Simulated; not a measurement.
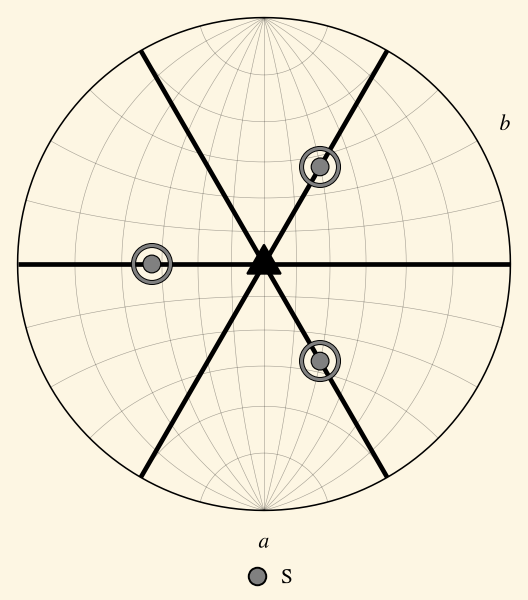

Directions from one tungsten atom at (2/3, 1/3, 0.333) to its bonded neighbours, in stereographic projection down c (filled: above the plane of the page or in it, open: below). Crystal: WS2, the geometry relaxed at fixed volume with DFT PBE+D3(BJ), scalar-relativistic, plane waves, PAW. All values are computed from the atomic coordinates in the standard setting (tolerance 0.002 Å).

Neighbours are counted up to 3.07 Å for S. The symmetry elements of the site are drawn in: heavy lines are mirror planes (a heavy rim: a mirror in the plane of the page); lens, triangle, square and hexagon are 2-, 3-, 4- and 6-fold axes, a lens in an open square is −4, a triangle in an open hexagon −6; thin dashed diameters join the ends of axes that lie in the page; a small open circle marks inversion.

```
CELL_PARAMETERS angstrom
3.12768 0.00000 0.00000
-1.56384 2.70865 0.00000
0.00000 0.00000 17.35124
ATOMIC_POSITIONS crystal
W 0.66667 0.33333 0.33271
S 0.66667 0.33333 0.08999
S 0.33333 0.66667 0.24194
W 0.33333 0.66667 0.66604
S 0.33333 0.66667 0.42332
S 0.00000 0.00000 0.57527
W 0.00000 0.00000 0.99938
S 0.00000 0.00000 0.75665
S 0.66667 0.33333 0.90860
```

How many neighbours are there, and at what angles?

6: 3 S at 2.39 Å, 3 S at 2.40 Å. Angles between bonds: 81° (3×), 82° (6×), 136° (6×).

What is the site's symmetry in the crystal?

Point group 3m (C3v), order 6: one threefold axis, three mirror planes. In R3m, No. 160, hexagonal axes this is Wyckoff position 3a.

Cost: a run of the PBE+D3(BJ) fixed-volume relaxation behind this (3 atoms in its input) needed 37 s (wall time) on one thread of AMD EPYC 9R45 (Zen 5). The command was `dft run input.yaml --threads 1 --pin off --max-ram 2560MiB --backend cpu --events-out ev --progress --plain --runs-dir out`. The host was shared with other jobs. The program was a development build.
